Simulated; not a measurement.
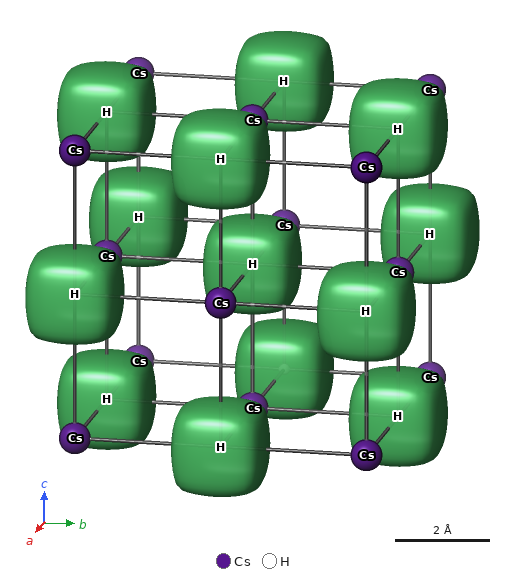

Figure 1: CsH. Isosurface of the ELF at 0.75 (green), seen slightly off an axis. Core shells and regions of very low density are left out. Sticks mark near contacts.

Space group Fm-3m.

Level of theory: Kohn-Sham DFT of a periodic cell, HSE06 form with a typed share of exact exchange, built-in PAW.

```
CELL_PARAMETERS angstrom
6.37600 0.00000 0.00000
0.00000 6.37600 0.00000
0.00000 0.00000 6.37600
ATOMIC_POSITIONS crystal
Cs 0.00000 0.00000 0.00000
Cs 0.50000 0.50000 0.00000
Cs 0.50000 0.00000 0.50000
Cs 0.00000 0.50000 0.50000
H 0.50000 0.00000 0.00000
H 0.00000 0.50000 0.00000
H 0.00000 0.00000 0.50000
H 0.50000 0.50000 0.50000
```

### Describe the localisation domains.

The ELF exceeds this value in four regions around hydrogen nuclei, counted in one cell of 8 atoms. Regions shared between cells count once.

Values along some short contacts:
Cs–H (3.19 Å): the ELF climbs to about 1 towards the hydrogen.

Run time: the run behind this (2 atoms in its input) needed 8 s (wall time) on 2 threads of Arm Neoverse V2, with a peak memory of 0.68 GiB. The host was shared, so the time is rough. The program was a development build.
